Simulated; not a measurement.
# Geometry relaxation, with input and output: In$_{8}$As$_{8}$O$_{3}$ (part 4 of 4)

In$_{8}$As$_{8}$O$_{3}$ (slab, 19 atoms in the cell); DFT PBE+D3(BJ), scalar-relativistic, plane waves, PAW, no spin polarisation; cutoff 420 eV, 3×3×1 k-mesh, Gaussian smearing of 0.1 eV. The structure derives from an entry of the Crystallography Open Database. The input holds or restrains some coordinates. Forces given for the steps count only the free coordinates. It belongs to a series of runs on one base structure; here: 1 O3 a cell, donor, over a hollow As-In site.

Geometry of the input (Å; fractional positions):
```
8.6439  0.0000  0.0000
-4.3219  7.4858  0.0000
0.0000  0.0000  23.1871
As 0.5000  0.0000  0.3450
As 0.5000  0.5000  0.3450
As 0.0000  0.0000  0.3450
As 0.0000  0.5000  0.3450
In 0.1667  0.8333  0.3831
In 0.1667  0.3333  0.3831
In 0.6667  0.8333  0.3831
In 0.6667  0.3333  0.3831
As 0.6667  0.8333  0.5063
As 0.6667  0.3333  0.5063
As 0.1667  0.8333  0.5063
As 0.1667  0.3333  0.5063
In 0.3333  0.6667  0.5351
In 0.3333  0.1667  0.5351
In 0.8333  0.6667  0.5351
In 0.8333  0.1667  0.5351
O  0.1491  0.0697  0.6592
O  0.0000  0.0000  0.6257
O  -0.1491  -0.0697  0.6484
```

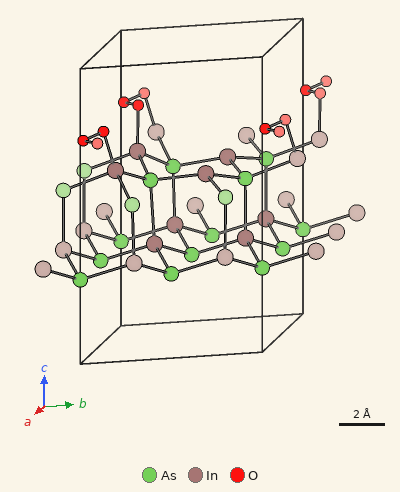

Figure 1. The geometry at step 12 of the log (ball-and-stick view of the cell of the calculation, with the vacuum cut short, seen slightly off an axis; neighbours outside the cell are drawn fainter).

## Trajectory as extended XYZ, continued
```
19
Lattice="8.6439 0.0000 0.0000 -4.3219 7.4858 0.0000 0.0000 0.0000 23.1871" Properties=species:S:1:pos:R:3:forces:R:3 step=6 energy=-85328.89170
As    4.3219    0.0000    8.0000    0.0127   0.0057  -0.0633
As    2.1610    3.7429    8.0000    0.0024  -0.0126  -0.0527
As    0.0000    0.0000    8.0000   -0.0122  -0.0131  -0.0661
As   -2.1610    3.7429    8.0000   -0.0515  -0.0323  -0.0435
In   -2.1610    6.2382    8.8822    0.0113   0.0061  -0.0396
In    0.0000    2.4953    8.8822    0.0056  -0.0052  -0.0081
In    2.1610    6.2382    8.8822   -0.0101   0.0008   0.0622
In    4.3219    2.4953    8.8822   -0.0204  -0.0194   0.2043
As    2.1435    6.2109   11.6832    0.0025  -0.0086  -0.0117
As    4.2185    2.4159   11.8176    0.0448   0.0436  -0.0801
As   -2.1727    6.2664   11.6342   -0.0068  -0.0224  -0.0011
As    0.0085    2.4412   11.6498   -0.0178  -0.0211  -0.0028
In   -0.0490    4.9455   12.2896    0.0199   0.0161  -0.0080
In    2.0722    1.1888   12.7028   -0.0548  -0.0412   0.1386
In    4.3389    4.9629   12.3399   -0.0076  -0.0064  -0.0090
In    6.4698    1.2366   12.3903    0.0276  -0.0546   0.1998
O     1.2713    0.7880   14.6718    0.2155  -0.0170  -0.3068
O     0.2349   -0.1834   14.3536   -1.0861   0.3679   1.4804
O    -0.8165   -0.0225   15.1881    0.9190  -0.1817  -1.3844
19
Lattice="8.6439 0.0000 0.0000 -4.3219 7.4858 0.0000 0.0000 0.0000 23.1871" Properties=species:S:1:pos:R:3:forces:R:3 step=7 energy=-85329.05295
As    4.3219    0.0000    8.0000    0.0037   0.0005  -0.0573
As    2.1610    3.7429    8.0000   -0.0028  -0.0228  -0.0322
As    0.0000    0.0000    8.0000   -0.0118  -0.0178  -0.0544
As   -2.1610    3.7429    8.0000   -0.0472  -0.0308  -0.0215
In   -2.1610    6.2382    8.8822    0.0174   0.0091  -0.0387
In    0.0000    2.4953    8.8822    0.0074  -0.0131   0.0168
In    2.1610    6.2382    8.8822   -0.0118   0.0133   0.0819
In    4.3219    2.4953    8.8822   -0.0156  -0.0267   0.2017
As    2.1454    6.2116   11.6855   -0.0047  -0.0196  -0.0518
As    4.2330    2.4086   11.8132    0.0212   0.0301  -0.0503
As   -2.1716    6.2612   11.6364    0.0005  -0.0196  -0.0098
As    0.0019    2.4295   11.6574   -0.0102  -0.0201  -0.0563
In   -0.0453    4.9399   12.2841    0.0343   0.0053  -0.0179
In    2.0761    1.1845   12.6995   -0.0159  -0.0152   0.1124
In    4.3388    4.9571   12.3346   -0.0274  -0.0099  -0.0137
In    6.4745    1.2250   12.4427    0.1078  -0.1177   0.3746
O     1.2830    0.8234   14.6718    0.1396  -0.0310  -0.2222
O     0.2991   -0.2221   14.4335   -1.0569   0.4700   1.0330
O    -0.8710    0.0864   15.0358    0.8659  -0.1809  -1.1905
19
Lattice="8.6439 0.0000 0.0000 -4.3219 7.4858 0.0000 0.0000 0.0000 23.1871" Properties=species:S:1:pos:R:3:forces:R:3 step=8 energy=-85329.27361
As    4.3219    0.0000    8.0000   -0.0069  -0.0033  -0.0575
As    2.1610    3.7429    8.0000    0.0005  -0.0336  -0.0158
As    0.0000    0.0000    8.0000   -0.0107  -0.0234  -0.0555
As   -2.1610    3.7429    8.0000   -0.0421  -0.0263  -0.0151
In   -2.1610    6.2382    8.8822    0.0159   0.0093  -0.0107
In    0.0000    2.4953    8.8822   -0.0015  -0.0188   0.0497
In    2.1610    6.2382    8.8822   -0.0088   0.0317   0.0909
In    4.3219    2.4953    8.8822   -0.0025  -0.0386   0.2252
As    2.1454    6.2163   11.6776   -0.0104  -0.0288  -0.0628
As    4.2660    2.3923   11.8211    0.0068  -0.0067   0.0220
As   -2.1717    6.2567   11.6403    0.0072  -0.0179  -0.0168
As   -0.0100    2.4145   11.6580    0.0051  -0.0107  -0.0814
In   -0.0394    4.9326   12.2723    0.0373  -0.0278  -0.0513
In    2.0805    1.1850   12.6978    0.0537   0.0368  -0.0329
In    4.3331    4.9501   12.3261   -0.0293  -0.0389  -0.0244
In    6.4967    1.2003   12.5529    0.2304  -0.1771   0.4580
O     1.2838    0.8447   14.6573    0.0903   0.0552  -0.0044
O     0.3143   -0.2222   14.4869   -0.6660   0.2603   0.3777
O    -0.9128    0.1707   14.8647    0.3262   0.0597  -0.7935
19
Lattice="8.6439 0.0000 0.0000 -4.3219 7.4858 0.0000 0.0000 0.0000 23.1871" Properties=species:S:1:pos:R:3:forces:R:3 step=9 energy=-85329.48923
As    4.3219    0.0000    8.0000   -0.0107  -0.0124  -0.0810
As    2.1610    3.7429    8.0000    0.0171  -0.0465  -0.0288
As    0.0000    0.0000    8.0000   -0.0113  -0.0279  -0.0710
As   -2.1610    3.7429    8.0000   -0.0366  -0.0173  -0.0242
In   -2.1610    6.2382    8.8822    0.0198   0.0190   0.0354
In    0.0000    2.4953    8.8822   -0.0028  -0.0224   0.0802
In    2.1610    6.2382    8.8822   -0.0112   0.0461   0.1066
In    4.3219    2.4953    8.8822    0.0057  -0.0614   0.2817
As    2.1440    6.2058   11.6648    0.0037  -0.0087  -0.0622
As    4.3331    2.3319   11.8413   -0.0310   0.0058   0.0357
As   -2.1893    6.2667   11.6444    0.0186  -0.0405  -0.0259
As   -0.0105    2.4125   11.6479    0.0082  -0.0137  -0.1123
In   -0.0509    4.9352   12.2476    0.0371  -0.0516  -0.0712
In    2.0884    1.2021   12.6999    0.1105   0.0813  -0.1451
In    4.3259    4.9059   12.2675   -0.0288  -0.0731   0.0205
In    6.5662    1.1535   12.6721    0.3316  -0.1961   0.4740
O     1.2672    0.9105   14.6457   -0.0247  -0.0478   0.1282
O     0.2855   -0.1442   14.5218   -0.5478   0.3912   0.0596
O    -0.9717    0.3316   14.7616    0.1475   0.0741  -0.5999
19
Lattice="8.6439 0.0000 0.0000 -4.3219 7.4858 0.0000 0.0000 0.0000 23.1871" Properties=species:S:1:pos:R:3:forces:R:3 step=10 energy=-85329.62767
As    4.3219    0.0000    8.0000   -0.0112  -0.0145  -0.0997
As    2.1610    3.7429    8.0000    0.0354  -0.0548  -0.0568
As    0.0000    0.0000    8.0000   -0.0077  -0.0332  -0.0896
As   -2.1610    3.7429    8.0000   -0.0308  -0.0123  -0.0503
In   -2.1610    6.2382    8.8822    0.0195   0.0209   0.0894
In    0.0000    2.4953    8.8822   -0.0054  -0.0238   0.0792
In    2.1610    6.2382    8.8822   -0.0069   0.0467   0.1414
In    4.3219    2.4953    8.8822    0.0152  -0.0687   0.3509
As    2.1538    6.2077   11.6537    0.0003  -0.0036  -0.0583
As    4.3995    2.3045   11.8697    0.0762  -0.0597   0.0850
As   -2.1908    6.2520   11.6460    0.0127  -0.0123  -0.0090
As   -0.0127    2.3958   11.6248    0.0107  -0.0319  -0.0800
In   -0.0390    4.9208   12.2132    0.0598  -0.0400  -0.0932
In    2.1106    1.2132   12.6651   -0.0087   0.0497   0.1486
In    4.3213    4.8834   12.2720   -0.0276  -0.0895  -0.0247
In    6.6419    1.1100   12.8091   -0.0922   0.1258  -0.4323
O     1.2373    0.9260   14.6486   -0.1832  -0.1820  -0.2769
O     0.2242   -0.0861   14.4699    0.1497   0.3039  -0.1005
O    -1.0480    0.4476   14.6255   -0.0061   0.0792   0.4763
19
Lattice="8.6439 0.0000 0.0000 -4.3219 7.4858 0.0000 0.0000 0.0000 23.1871" Properties=species:S:1:pos:R:3:forces:R:3 step=11 energy=-85329.69485
As    4.3219    0.0000    8.0000   -0.0046  -0.0206  -0.1077
As    2.1610    3.7429    8.0000    0.0353  -0.0454  -0.0721
As    0.0000    0.0000    8.0000   -0.0017  -0.0298  -0.0967
As   -2.1610    3.7429    8.0000   -0.0344  -0.0145  -0.0562
In   -2.1610    6.2382    8.8822    0.0135   0.0288   0.0956
In    0.0000    2.4953    8.8822    0.0006  -0.0265  -0.0102
In    2.1610    6.2382    8.8822   -0.0042   0.0375   0.1185
In    4.3219    2.4953    8.8822    0.0076  -0.0592   0.3405
As    2.1866    6.2396   11.6470    0.0026  -0.0174   0.0101
As    4.3822    2.3010   11.8545    0.0090   0.0093   0.0433
As   -2.1851    6.2650   11.6467    0.0117  -0.0232   0.0359
As   -0.0040    2.4103   11.5985    0.0112  -0.0029  -0.0177
In   -0.0092    4.9413   12.1688    0.0258   0.0023  -0.0633
In    2.0959    1.2285   12.6795    0.0066   0.0025   0.0805
In    4.3327    4.8746   12.2660   -0.0174  -0.0316  -0.0458
In    6.6287    1.1638   12.7760   -0.0706   0.0283  -0.2425
O     1.1999    0.9845   14.6470   -0.1838  -0.1117  -0.2151
O     0.1342    0.0358   14.4617    0.1404   0.1618   0.0142
O    -1.1093    0.6339   14.6646    0.0536   0.1152   0.1893
19
Lattice="8.6439 0.0000 0.0000 -4.3219 7.4858 0.0000 0.0000 0.0000 23.1871" Properties=species:S:1:pos:R:3:forces:R:3 step=12 energy=-85329.73186
As    4.3219    0.0000    8.0000   -0.0004  -0.0278  -0.1036
As    2.1610    3.7429    8.0000    0.0326  -0.0349  -0.0702
As    0.0000    0.0000    8.0000    0.0018  -0.0344  -0.0919
As   -2.1610    3.7429    8.0000   -0.0332  -0.0196  -0.0551
In   -2.1610    6.2382    8.8822    0.0106   0.0348   0.0864
In    0.0000    2.4953    8.8822    0.0004  -0.0268  -0.0886
In    2.1610    6.2382    8.8822   -0.0043   0.0373   0.0588
In    4.3219    2.4953    8.8822    0.0046  -0.0576   0.3074
As    2.1969    6.2362   11.6422    0.0140   0.0457   0.0133
As    4.3651    2.3169   11.8312   -0.0020  -0.0362  -0.0353
As   -2.1753    6.2517   11.6533    0.0026   0.0208  -0.0112
As    0.0145    2.4102   11.5799   -0.0117   0.0037  -0.0624
In    0.0080    4.9392   12.1372   -0.0177  -0.0360   0.0150
In    2.1050    1.2205   12.6572    0.0138  -0.0107  -0.0192
In    4.3354    4.8740   12.2420    0.0133   0.0064   0.0346
In    6.6104    1.1838   12.6961    0.0395   0.0047   0.0850
O     1.1857    1.0527   14.5953   -0.1896  -0.1070   0.0292
O     0.0780    0.1508   14.4619    0.0523   0.2161   0.0475
O    -1.1320    0.8266   14.6600    0.0747   0.0231  -0.1389
19
Lattice="8.6439 0.0000 0.0000 -4.3219 7.4858 0.0000 0.0000 0.0000 23.1871" Properties=species:S:1:pos:R:3:forces:R:3 step=13 energy=-85329.75093
As    4.3219    0.0000    8.0000    0.0018  -0.0323  -0.0993
As    2.1610    3.7429    8.0000    0.0340  -0.0221  -0.0694
As    0.0000    0.0000    8.0000    0.0050  -0.0309  -0.0911
As   -2.1610    3.7429    8.0000   -0.0345  -0.0135  -0.0550
In   -2.1610    6.2382    8.8822    0.0067   0.0360   0.0820
In    0.0000    2.4953    8.8822   -0.0007  -0.0284  -0.1814
In    2.1610    6.2382    8.8822   -0.0026   0.0333   0.0880
In    4.3219    2.4953    8.8822    0.0021  -0.0474   0.2785
As    2.2102    6.2627   11.6544    0.0067   0.0083   0.0297
As    4.3495    2.3298   11.8047    0.0223   0.0104   0.0072
As   -2.1699    6.2656   11.6574   -0.0186   0.0108   0.0421
As    0.0204    2.4297   11.5566   -0.0048   0.0008   0.0090
In    0.0189    4.9529   12.1398    0.0117   0.0173   0.0031
In    2.0984    1.2372   12.6588   -0.0111  -0.0140  -0.0134
In    4.3428    4.8834   12.2618   -0.0072   0.0243  -0.0195
In    6.6042    1.2285   12.6745   -0.0262  -0.0009  -0.0054
O     1.1610    1.1623   14.6006   -0.1510  -0.0987  -0.0115
O     0.0340    0.2923   14.4857    0.0672   0.1573   0.0691
O    -1.1623    1.0139   14.6456    0.1002  -0.0096  -0.0623
19
Lattice="8.6439 0.0000 0.0000 -4.3219 7.4858 0.0000 0.0000 0.0000 23.1871" Properties=species:S:1:pos:R:3:forces:R:3 step=14 energy=-85329.76060
As    4.3219    0.0000    8.0000    0.0001  -0.0306  -0.0855
As    2.1610    3.7429    8.0000    0.0362  -0.0046  -0.0445
As    0.0000    0.0000    8.0000    0.0036  -0.0218  -0.0810
As   -2.1610    3.7429    8.0000   -0.0346  -0.0030  -0.0381
In   -2.1610    6.2382    8.8822    0.0059   0.0444   0.0987
In    0.0000    2.4953    8.8822   -0.0022  -0.0395  -0.2362
In    2.1610    6.2382    8.8822   -0.0035   0.0412   0.0813
In    4.3219    2.4953    8.8822    0.0009  -0.0392   0.2569
As    2.2029    6.3259   11.6661    0.0009  -0.0208   0.0170
As    4.3349    2.3852   11.7986   -0.0105   0.0106  -0.0009
As   -2.1796    6.3146   11.6744    0.0007  -0.0079   0.0069
As    0.0144    2.4892   11.5487    0.0172   0.0059   0.0250
In    0.0170    5.0091   12.1528   -0.0102   0.0240   0.0086
In    2.0840    1.2891   12.6570    0.0250   0.0212  -0.0507
In    4.3286    4.9377   12.2605    0.0046   0.0091   0.0001
In    6.5909    1.2988   12.6567   -0.0050   0.0083   0.0402
O     1.1518    1.2739   14.6083    0.2096   0.1099   0.0299
O     0.0221    0.4446   14.5275   -0.0184  -0.2099   0.0205
O    -1.1458    1.2039   14.6332   -0.2199   0.1032  -0.0477
19
Lattice="8.6439 0.0000 0.0000 -4.3219 7.4858 0.0000 0.0000 0.0000 23.1871" Properties=species:S:1:pos:R:3:forces:R:3 step=15 energy=-85329.76553
As    4.3219    0.0000    8.0000    0.0001  -0.0278  -0.0768
As    2.1610    3.7429    8.0000    0.0393   0.0072  -0.0330
As    0.0000    0.0000    8.0000    0.0019  -0.0130  -0.0757
As   -2.1610    3.7429    8.0000   -0.0375   0.0068  -0.0304
In   -2.1610    6.2382    8.8822    0.0047   0.0486   0.1137
In    0.0000    2.4953    8.8822   -0.0010  -0.0479  -0.2388
In    2.1610    6.2382    8.8822   -0.0040   0.0466   0.1002
In    4.3219    2.4953    8.8822    0.0005  -0.0291   0.2459
As    2.1989    6.3714   11.6774   -0.0035  -0.0043   0.0006
As    4.3277    2.4368   11.7912   -0.0195  -0.0018  -0.0080
As   -2.1879    6.3637   11.6834    0.0129  -0.0207  -0.0174
As    0.0073    2.5476   11.5466    0.0066   0.0049   0.0109
In    0.0100    5.0644   12.1718   -0.0133   0.0146  -0.0028
In    2.0759    1.3441   12.6478   -0.0277   0.0117   0.0293
In    4.3239    4.9853   12.2686    0.0031   0.0148   0.0062
In    6.5805    1.3544   12.6488    0.0371  -0.0123   0.0601
O     1.1554    1.3557   14.6146   -0.0126  -0.0342  -0.0161
O     0.0022    0.5463   14.5667   -0.0331   0.0961  -0.0077
O    -1.1624    1.3432   14.6262    0.0467  -0.0594  -0.0596
19
Lattice="8.6439 0.0000 0.0000 -4.3219 7.4858 0.0000 0.0000 0.0000 23.1871" Properties=species:S:1:pos:R:3:forces:R:3 step=16 energy=-85329.76632
As    4.3219    0.0000    8.0000    0.0001  -0.0274  -0.0765
As    2.1610    3.7429    8.0000    0.0392   0.0075  -0.0326
As    0.0000    0.0000    8.0000    0.0009  -0.0113  -0.0768
As   -2.1610    3.7429    8.0000   -0.0385   0.0076  -0.0316
In   -2.1610    6.2382    8.8822    0.0037   0.0479   0.0945
In    0.0000    2.4953    8.8822   -0.0011  -0.0496  -0.2232
In    2.1610    6.2382    8.8822   -0.0032   0.0476   0.0959
In    4.3219    2.4953    8.8822    0.0005  -0.0274   0.2506
As    2.1972    6.3737   11.6758    0.0006   0.0104   0.0069
As    4.3235    2.4428   11.7925    0.0067  -0.0033  -0.0023
As   -2.1914    6.3708   11.6762   -0.0008   0.0016   0.0055
As    0.0038    2.5584   11.5493   -0.0022   0.0009  -0.0091
In    0.0041    5.0758   12.1711    0.0004   0.0000   0.0014
In    2.0705    1.3517   12.6466   -0.0073   0.0093   0.0110
In    4.3237    4.9925   12.2725   -0.0018  -0.0037  -0.0013
In    6.5795    1.3566   12.6486   -0.0005  -0.0015  -0.0008
O     1.1582    1.3511   14.6139   -0.0012  -0.0053  -0.0106
O     0.0025    0.5465   14.5541   -0.0033   0.0016   0.0047
O    -1.1588    1.3423   14.6176    0.0080  -0.0041  -0.0058
19
Lattice="8.6439 0.0000 0.0000 -4.3219 7.4858 0.0000 0.0000 0.0000 23.1871" Properties=species:S:1:pos:R:3:forces:R:3 step=17 energy=-85329.76632
As    4.3219    0.0000    8.0000    0.0001  -0.0274  -0.0765
As    2.1610    3.7429    8.0000    0.0392   0.0075  -0.0326
As    0.0000    0.0000    8.0000    0.0009  -0.0113  -0.0767
As   -2.1610    3.7429    8.0000   -0.0385   0.0076  -0.0316
In   -2.1610    6.2382    8.8822    0.0037   0.0478   0.0945
In    0.0000    2.4953    8.8822   -0.0011  -0.0495  -0.2233
In    2.1610    6.2382    8.8822   -0.0033   0.0475   0.0960
In    4.3219    2.4953    8.8822    0.0005  -0.0273   0.2506
As    2.1972    6.3737   11.6758    0.0006   0.0103   0.0069
As    4.3235    2.4428   11.7925    0.0067  -0.0032  -0.0023
As   -2.1914    6.3708   11.6762   -0.0008   0.0016   0.0055
As    0.0038    2.5584   11.5493   -0.0022   0.0009  -0.0090
In    0.0041    5.0758   12.1711    0.0004   0.0000   0.0014
In    2.0705    1.3517   12.6466   -0.0073   0.0093   0.0109
In    4.3237    4.9925   12.2725   -0.0018  -0.0037  -0.0014
In    6.5795    1.3566   12.6486   -0.0005  -0.0014  -0.0009
O     1.1582    1.3511   14.6139   -0.0017  -0.0055  -0.0106
O     0.0025    0.5465   14.5541   -0.0035   0.0016   0.0049
O    -1.1588    1.3423   14.6176    0.0086  -0.0044  -0.0057
```

## Key numbers

| quantity | value |
| --- | --- |
| outcome | converged under the restraints of the input |
| electrons treated | 242 |
| free energy | −85329.7663 eV |
| work function, top face | 5.55 eV |
| work function, bottom face | 5.71 eV |
| Fermi energy | −1.496 eV |
| gap on the k-point mesh | none (metallic) |
| final volume | 1500.35 Å³ |
| work function (upper face) | 5.55 eV |
| largest force (length of the vector) at the end, held atoms and coordinates included | 0.252 eV/Å |
| hardware | 4 threads of Arm Neoverse V1, 24 GiB of memory available, shared host |
| wall time | 19 min (CPU time 77 min) |
| peak memory | 4.3 GiB |

## Remarks

The electronic state found may not be the lowest one. Notes on the run: the exchange-correlation potential is rough where the density is thin.
